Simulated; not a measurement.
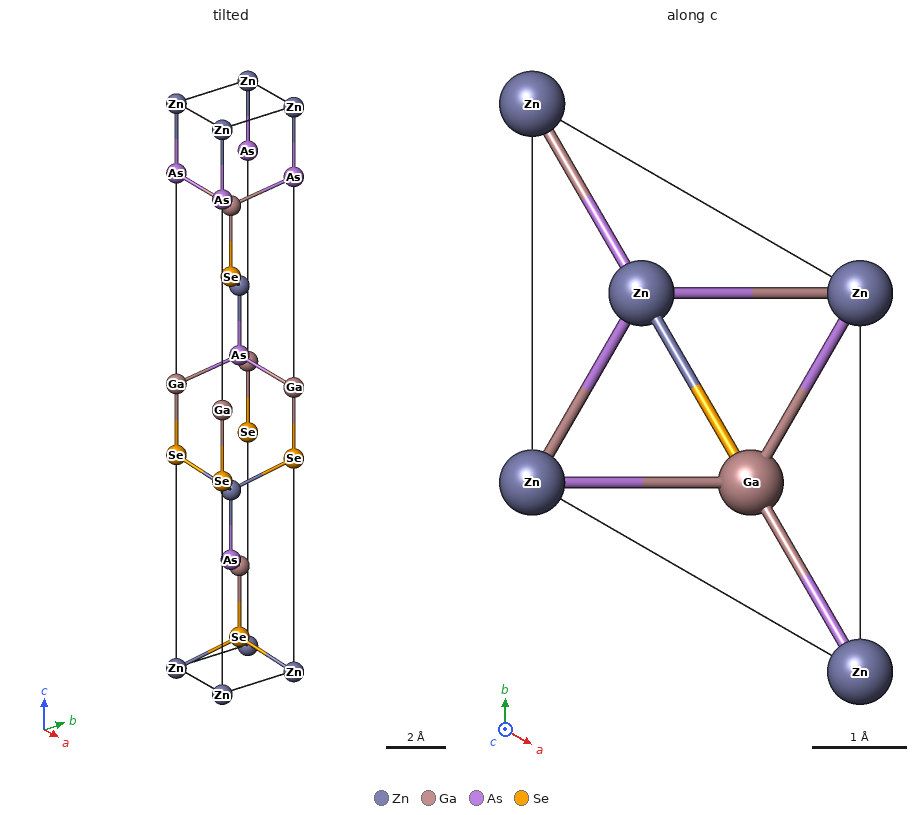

An orthographic ball-and-stick view of the structure, slightly off an axis and along the c axis. The edges of the conventional unit cell are marked.

Cell dimensions are a = 4.06 Å, b = 4.06 Å, c = 19.95 Å, α = 90.00°, β = 90.00°, γ = 120.00°.

The bonds drawn are As–Ga up to 3.11 Å, As–Zn up to 3.10 Å, Ga–Se up to 3.15 Å, Se–Zn up to 3.15 Å (cut-off distances).

What composition does the cell have?

ZnGaAsSe. The cell holds 3 Zn, 3 Ga, 3 As, 3 Se, counting shared atoms by their share.

What lattice type does the structure have?

Rhombohedral (trigonal R) lattice; the crystal system is trigonal.

Describe the environment of the Se atoms.

Three Zn and one Ga in a tetrahedral arrangement (about 2.5 Å to Zn, 2.5 Å to Ga).

To which atoms is each Ga bonded?

Each Ga has three As and one Se in a tetrahedral arrangement (about 2.5 Å to As, 2.5 Å to Se).

What extended units do the bonds make?

The bonds build a three-dimensional framework.

Starting structure: a structure listed in the Materials Project. It was relaxed with the program, DFT, PBE, plane waves, PAW.

The PBE relaxation behind this (4 atoms in its input) took 18 s on 2 threads of Intel Xeon Platinum 8488C (Sapphire Rapids), with a peak memory of 0.51 GiB. The command was `dft run input.yaml --threads 2 --pin off --max-ram 2211MiB --backend cpu --events-out ev --progress --plain --runs-dir out`. The host was shared, and the program was a development build.
